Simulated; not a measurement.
# NbTe2 (P-3m1): convergence with wavefunction cutoff

Aim: find how far wavefunction cutoff must go before the results for NbTe2 settle, at PBEsol. This setting moves, with any that are tied to it; all else stays.

Everything below comes from runs of the program. Logs are shortened: lines on timing, memory, paths and dates and some standing lists are left out, and cuts for length are marked.

## 1. The crystal as given

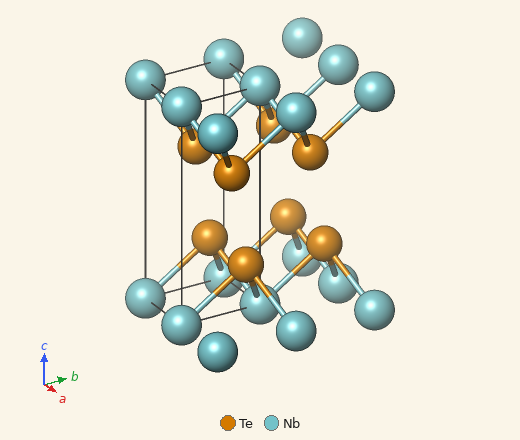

The structure, seen slightly off an axis (tellurium orange, niobium teal).

Measurements of this composition are mostly on another form, of space group No. 12.

## 2. With wavefunction cutoff 200 eV

Contents of input.yaml:

```yaml
crystal:
  lattice:
    - [3.7204640793, 0.0, 0.0]
    - [-1.8602320396, 3.2220164065, 0.0]
    - [0.0, 0.0, 7.1482664684]
  atoms:
    - { symbol: Te, position: [0.3333333333, 0.6666666667, 0.25436777] }
    - { symbol: Te, position: [0.6666666667, 0.3333333333, 0.74563223] }
    - { symbol: Nb, position: [0.0, 0.0, 0.0] }
hamiltonian:
  xc: pbesol
  pseudopotentials: { kind: paw_fr }
magnetization:
  noncollinear: true
  spin_orbit: true
kpoints:
  mp_grid: { grid: [7, 7, 3] }
scf:
  occupations: { method: gaussian, width: 0.1 }
output:
  forces: true
  stress: true
  eigenvalues: true
basis:
  ecutwfc: "200 eV"
```

Potentials or basis: built-in PAW.

Launch:

```sh
$ dft run input.yaml --threads 2 --pin off --max-ram 5632MiB --backend cpu --events-out ev --progress --plain --runs-dir out
```

It took 7.3 s on 2 threads of Intel Xeon at 2.50GHz (Skylake/Cascade Lake), shared host; peak memory 0.49 GiB.

Results:

| Property | Result |
| --- | --- |
| Free energy | -18288.6337 eV |
| Pressure | -6.0 GPa |
| Largest force | 0.427 eV/Å |
| Band gap on the k mesh | none (metal or under the smearing width) |

## 3. With wavefunction cutoff 250 eV

Changes to input.yaml since step 2:

```diff
@@ -24,2 +24,2 @@
 basis:
-  ecutwfc: "200 eV"
+  ecutwfc: "250 eV"
```

Potentials or basis: built-in PAW.

Launch:

```sh
$ dft run input.yaml --threads 2 --pin off --max-ram 5632MiB --backend cpu --events-out ev --progress --plain --runs-dir out
```

It took 8.8 s on 2 threads of Intel Xeon at 2.50GHz (Skylake/Cascade Lake), shared host; peak memory 0.51 GiB.

Results:

```yaml
Free_energy: -18304.0402 eV
Pressure: -3.2 GPa
Largest_force: 0.006 eV/Å
Band_gap_on_the_k_mesh: none (metal or under the smearing width)
```

## 4. With wavefunction cutoff 300 eV

Changes to input.yaml since step 3:

```diff
@@ -24,2 +24,2 @@
 basis:
-  ecutwfc: "250 eV"
+  ecutwfc: "300 eV"
```

Launch:

```sh
$ dft run input.yaml --threads 2 --pin off --max-ram 5632MiB --backend cpu --events-out ev --progress --plain --runs-dir out
```

Wall time 13 s (2 threads of Intel Xeon at 2.50GHz (Skylake/Cascade Lake), shared host); peak memory 0.55 GiB.

Results:

```yaml
Free_energy: -18305.8697 eV
Pressure: -3.5 GPa
Largest_force: 0.106 eV/Å
Band_gap_on_the_k_mesh: none (metal or under the smearing width)
```

## 5. With wavefunction cutoff 350 eV

Changes to input.yaml since step 4:

```diff
@@ -24,2 +24,2 @@
 basis:
-  ecutwfc: "300 eV"
+  ecutwfc: "350 eV"
```

Launch:

```sh
$ dft run input.yaml --threads 2 --pin off --max-ram 5632MiB --backend cpu --events-out ev --progress --plain --runs-dir out
```

It took 14 s on 2 threads of Intel Xeon at 2.50GHz (Skylake/Cascade Lake), shared host; peak memory 0.58 GiB.

Results:

```
Free energy            : -18306.0120 eV
Pressure               : -3.5 GPa
Largest force          : 0.108 eV/Å
Band gap on the k mesh : none (metal or under the smearing width)
```

## 6. With wavefunction cutoff 400 eV

Changes to input.yaml since step 5:

```diff
@@ -24,2 +24,2 @@
 basis:
-  ecutwfc: "350 eV"
+  ecutwfc: "400 eV"
```

Potentials or basis: built-in PAW.

Launch:

```sh
$ dft run input.yaml --threads 2 --pin off --max-ram 5632MiB --backend cpu --events-out ev --progress --plain --runs-dir out
```

It took 18 s on 2 threads of Intel Xeon at 2.50GHz (Skylake/Cascade Lake), shared host; peak memory 0.62 GiB.

The run converged. Its results:

```yaml
Free_energy: -18306.0175 eV
Pressure: -3.5 GPa
Largest_force: 0.108 eV/Å
Band_gap_on_the_k_mesh: none (metal or under the smearing width)
```

## 7. With wavefunction cutoff 450 eV

Changes to input.yaml since step 6:

```diff
@@ -24,2 +24,2 @@
 basis:
-  ecutwfc: "400 eV"
+  ecutwfc: "450 eV"
```

Launch:

```sh
$ dft run input.yaml --threads 2 --pin off --max-ram 5632MiB --backend cpu --events-out ev --progress --plain --runs-dir out
```

It took 21 s on 2 threads of Intel Xeon at 2.50GHz (Skylake/Cascade Lake), shared host; peak memory 0.66 GiB.

It converged, with:

| Item | Value |
| --- | --- |
| Free energy | -18306.0196 eV |
| Pressure | -3.5 GPa |
| Largest force | 0.108 eV/Å |
| Band gap on the k mesh | none (metal or under the smearing width) |

## 8. With wavefunction cutoff 500 eV

Changes to input.yaml since step 7:

```diff
@@ -24,2 +24,2 @@
 basis:
-  ecutwfc: "450 eV"
+  ecutwfc: "500 eV"
```

Launch:

```sh
$ dft run input.yaml --threads 2 --pin off --max-ram 5632MiB --backend cpu --events-out ev --progress --plain --runs-dir out
```

Run time: 22 s. Hardware: 2 threads of Intel Xeon at 2.50GHz (Skylake/Cascade Lake), shared host; peak memory 0.7 GiB.

Results (log left out):

- Free energy: -18306.0205 eV
- Pressure: -3.5 GPa
- Largest force: 0.108 eV/Å
- Band gap on the k mesh: none (metal or under the smearing width)

## 9. With wavefunction cutoff 600 eV

Changes to input.yaml since step 8:

```diff
@@ -24,2 +24,2 @@
 basis:
-  ecutwfc: "500 eV"
+  ecutwfc: "600 eV"
```

Potentials or basis: built-in PAW.

Launch:

```sh
$ dft run input.yaml --threads 2 --pin off --max-ram 5632MiB --backend cpu --events-out ev --progress --plain --runs-dir out
```

Run time: 25 s. Hardware: 2 threads of Intel Xeon at 2.50GHz (Skylake/Cascade Lake), shared host; peak memory 0.79 GiB.

The run converged. Its results:

* Free energy: -18306.0209 eV
* Pressure: -3.5 GPa
* Largest force: 0.109 eV/Å
* Band gap on the k mesh: none (metal or under the smearing width)

## 10. With wavefunction cutoff 800 eV

Changes to input.yaml since step 9:

```diff
@@ -24,2 +24,2 @@
 basis:
-  ecutwfc: "600 eV"
+  ecutwfc: "800 eV"
```

Potentials or basis: built-in PAW.

Launch:

```sh
$ dft run input.yaml --threads 2 --pin off --max-ram 5632MiB --backend cpu --events-out ev --progress --plain --runs-dir out
```

What it wrote:

```text
Warning: RAYON_NUM_THREADS=2 ignored (pool sized by the plan → 2); use --threads N
Engine: dft, x86_64-unknown-linux-gnu
Pseudopotentials: kind: paw_fr
Pseudopotential: Te, paw_fr, valence charge 16, recommended cutoff 420 eV (normal), Te.paw#standard-fr
Pseudopotential: Nb, paw_fr, valence charge 13, recommended cutoff 420 eV (normal), Nb.paw#standard-fr
Functional definition: PBEsol
  exchange = pbesol_x
  correlation = pbesol_c
non-collinear run that drives no moment, with spin-orbit: no starting moment large enough to seed its density (crystal.atoms[].spin), no starting occupations that ask for one, no magnetisation constraint and no magnetic field, so the semilocal B_xc is pinned to zero
Crystal: 3 atoms, lattice volume = 85.689 Å³
Basis set: ecut = 800 eV, 4371 PW (Γ), exchange–correlation on 72×72×144 points (8 copies of the dense FFT grid, shifted against one another)
Bands: 54, of which v1, the nominal top of the filled ones, is band 45 counted from 1 (44 counted from 0)
Symmetry: 12 space group operations + 12 with time reversal
Magnetic group: BNS 164.86 (UNI 1316), of the structure as read, at distance tolerance 4.4e-5 Å
k-points: 20 of 147
Projection manifold: j_resolved (fully-relativistic pseudo-atomic orbitals)
Non-local potential: Te, projectors of the file, l = 0: 2, l = 1: 4, l = 2: 4, l = 3: 4
Non-local potential: Nb, projectors of the file, l = 0: 3, l = 1: 4, l = 2: 4, l = 3: 2
PAW form: soft (Blöchl's): semilocal exchange-correlation on the pseudo side does not see the compensation charge
PAW frozen core: Te, regenerated for the run's functional, and the local potential with it (the file was generated under x = pbe(κ = 0.804, μ = 0.2195149727645171), c = pbe(β = 0.06672455060314922))
PAW frozen core: Nb, regenerated for the run's functional, and the local potential with it (the file was generated under x = pbe(κ = 0.804, μ = 0.2195149727645171), c = pbe(β = 0.06672455060314922))
PAW one-centre angular grid: Te, 590 points (default); XC on 64 Gauss nodes
PAW one-centre angular grid: Nb, 590 points (default); XC on 64 Gauss nodes
Initial density: superposition of atomic densities (chi_scale 0.1, normalization cell, long waves kept (reshape's long-wave potential 0.09 eV rms))
Initial wavefunctions: pseudopotential atomic-orbital guess
Functional: x = pbesol(κ = 0.804, μ = 0.12345679012345678), c = pbesol(β = 0.046)
SCF iter   1: F=—  HF=-18306.983482 eV  |F-HF|=—  |Δ(HF+E_count)|=         —  Δρ=3.50e-2  dr2=5.08e0  dr2_m=0.00e0 (ungated)  ethr=3.10e-3  |M|=0.00e0 ∫|m|=0.00e0 μB  |m|>n=0.0e0 m-floor=0.0e0 τ_xc=0.0e0  β_m=0.30  ⟨swp⟩=9.2  Hψ=2786  notcnv=0
[... 11 lines left out ...]
SCF 1 converged in 10 iterations: F = -18306.021117 eV  dr2 = 2.90e-8
SCF converged after 10 iterations
Magnetization: |M| = 0.0000 μB,  M = (+0.0000, +0.0000, +0.0000) μB
Absolute magnetization: 0.0000 μB (∫|m|)
  site 0: m = (+0.0000, +0.0000, +0.0000) μB, |m| = 0.0000 μB  (R = 1.16 Å)
  site 1: m = (+0.0000, +0.0000, +0.0000) μB, |m| = 0.0000 μB  (R = 1.16 Å)
  site 2: m = (+0.0000, +0.0000, +0.0000) μB, |m| = 0.0000 μB  (R = 1.16 Å)
Free energy (F): -18306.021117 eV
Harris-Foulkes:  -18306.021117 eV  (|F-HF|=1.17e-8)
Internal energy: -18306.006414 eV  (E = F + TS)
E sigma→0 (E₀):  -18306.013766 eV
Entropy (-TS):   -0.014704 eV (-4.901 meV/atom)
Fermi energy:    10.559776 eV
--- Per-component energies (eV) ---
  E_band       = -636.583744
  E_kinetic    = 754.099476
  E_local      = -3714.171281  (includes V_loc(G=0)·N_el)
  E_nonlocal   = -492.772291
  E_hartree    = 2053.212462
  E_xc         = -420.429616
  E_vxc        = -419.698311  (∫ρ·V_xc dr)
  E_paw        = -12194.551135  (= ΣΔE_a)
  E_vpaw       = -870.466827  (= ΣTr[D̂ρ^β])
  E_aug_tail   = 0.000046  (compensation charges beyond the density's cutoff)
  E_ewald      = -4292.340511
  E_core_change = 0.946436  (= ΣΔE_core)
  E_smearing   = -0.014704  (= −TS)
  E_closure    = -0.000000  (closes the sum)
  Σ components = -18306.021117   (vs F -18306.021117, Δ=0.00e0)
--- Forces (eV/Å), atoms counted from 1 ---
  atom   1  Te     0.00000000    -0.00000000    -0.10861828
  atom   2  Te     0.00000000     0.00000000     0.10861828
  atom   3  Nb    -0.00000000     0.00000000     0.00000000
  max |Σ_I F_I| component: 2.78e-17 eV/Å
--- Stress (GPa, compression-positive) ---
       -3.996458       0.000000       0.000000
        0.000000      -3.996458      -0.000000
        0.000000      -0.000000      -2.432718
  P = ⅓ Tr σ = -3.4752 GPa (-34.752 kbar)
--- Band table (eV; the first three rows and the last of 20) ---
  k-point 0: bands = ["-44.7867", "-44.7867", "-26.9581", "-26.9581", "-26.9571", "-26.9571", "-26.9251", "-26.9251", "-26.9249", "-26.9249", "-25.5003", "-25.5003", "-25.4971", "-25.4971", "-25.4728", "-25.4728", "-25.4718", "-25.4718", "-25.4539", "-25.4539", "-25.4531", "-25.4531", "-22.3109", "-22.3109", "-20.1943", "-20.1943", "-20.1884", "-20.1884", "-1.9711", "-1.9711", "-0.8399", "-0.8399", "5.1203", "5.1203", "8.2275", "8.2275", "8.4525", "8.4525", "9.6721", "9.6721", "10.0692", "10.0692", "10.5473", "10.5473", "10.5478", "10.5478", "11.2580", "11.2580", "11.8619", "11.8619", "13.7726", "13.7726", "14.2665", "14.2665"]
  k-point 1: bands = ["-44.7867", "-44.7867", "-26.9582", "-26.9582", "-26.9570", "-26.9570", "-26.9255", "-26.9255", "-26.9245", "-26.9245", "-25.5004", "-25.5004", "-25.4971", "-25.4971", "-25.4733", "-25.4733", "-25.4713", "-25.4713", "-25.4539", "-25.4539", "-25.4531", "-25.4531", "-22.3109", "-22.3109", "-20.1943", "-20.1943", "-20.1884", "-20.1884", "-1.8061", "-1.8061", "-1.0991", "-1.0991", "5.8102", "5.8102", "8.0902", "8.0902", "8.2502", "8.2502", "8.4680", "8.4680", "10.5115", "10.5115", "10.5436", "10.5436", "10.8246", "10.8246", "11.0910", "11.0910", "11.7466", "11.7466", "13.9546", "13.9546", "14.4796", "14.4796"]
  k-point 2: bands = ["-44.7852", "-44.7852", "-26.9572", "-26.9572", "-26.9566", "-26.9566", "-26.9254", "-26.9254", "-26.9245", "-26.9245", "-25.4988", "-25.4988", "-25.4963", "-25.4963", "-25.4730", "-25.4730", "-25.4725", "-25.4725", "-25.4538", "-25.4538", "-25.4523", "-25.4523", "-22.3166", "-22.3166", "-20.2112", "-20.2112", "-20.1870", "-20.1870", "-1.7297", "-1.7297", "-0.7283", "-0.7283", "5.4254", "5.4254", "7.7110", "7.7110", "8.4257", "8.4257", "9.0762", "9.0762", "9.8647", "9.8647", "10.1233", "10.1233", "10.2234", "10.2234", "11.2998", "11.2998", "11.8760", "11.8760", "13.3435", "13.3435", "13.9185", "13.9185"]
  k-point 19: bands = ["-44.7784", "-44.7784", "-26.9543", "-26.9543", "-26.9530", "-26.9530", "-26.9251", "-26.9251", "-26.9239", "-26.9239", "-25.4936", "-25.4936", "-25.4907", "-25.4907", "-25.4768", "-25.4768", "-25.4726", "-25.4726", "-25.4516", "-25.4516", "-25.4504", "-25.4504", "-22.3446", "-22.3446", "-20.2835", "-20.2835", "-20.1864", "-20.1864", "-0.1419", "-0.1419", "-0.0467", "-0.0467", "5.9158", "5.9158", "6.2854", "6.2854", "6.9664", "6.9664", "7.4899", "7.4899", "7.9798", "7.9798", "8.1868", "8.1868", "11.1533", "11.1533", "11.3517", "11.3517", "12.0334", "12.0334", "13.1355", "13.1355", "14.2050", "14.2050"]
```

Run time: 36 s. Hardware: 2 threads of Intel Xeon at 2.50GHz (Skylake/Cascade Lake), shared host; peak memory 0.99 GiB.

Results:

```
Free energy            : -18306.0211 eV
Pressure               : -3.5 GPa
Largest force          : 0.109 eV/Å
Band gap on the k mesh : none (metal or under the smearing width)
```

## 11. Result

| wavefunction cutoff | energy less the tightest run, at zero smearing (meV/atom) | pressure (GPa) | largest force (eV/Å) | SCF cycles | CPU time (s) | peak memory (GiB) |
| --- | --- | --- | --- | --- | --- | --- |
| 200 eV | 5795.57 | -6.00 | 0.427 | 10 | 12 | 0.49 |
| 250 eV | 660.35 | -3.17 | 0.006 | 10 | 15 | 0.51 |
| 300 eV | 50.48 | -3.46 | 0.106 | 10 | 19 | 0.55 |
| 350 eV | 3.03 | -3.47 | 0.108 | 10 | 22 | 0.58 |
| 400 eV | 1.22 | -3.47 | 0.108 | 10 | 28 | 0.62 |
| 450 eV | 0.49 | -3.47 | 0.108 | 10 | 31 | 0.66 |
| 500 eV | 0.20 | -3.47 | 0.108 | 10 | 33 | 0.7 |
| 600 eV | 0.08 | -3.47 | 0.109 | 10 | 43 | 0.79 |
| 800 eV | 0.00 | -3.48 | 0.109 | 10 | 62 | 0.99 |

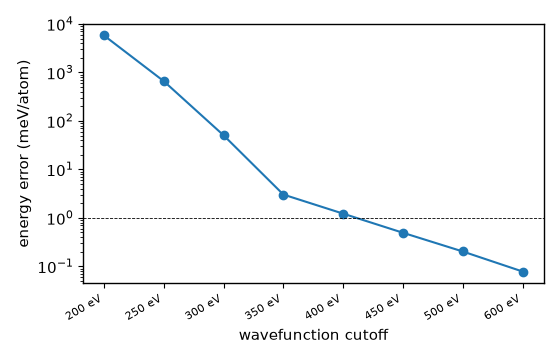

Size of the energy error against the tightest run, which is left out; errors under 0.01 meV/atom are drawn at 0.01, and the dashed line marks 1 meV/atom.

Against the tightest run, the energy stays within 1 meV/atom from 450 eV on; the pressure stays within 0.1 GPa from 300 eV on; the largest force stays within 0.005 eV/Å from 300 eV on. The tightest run that finished is the yardstick and may itself not be fully converged.

Caveats: this functional lacks dispersion, which binds the layers, so pressure and spacing across them come out too large.
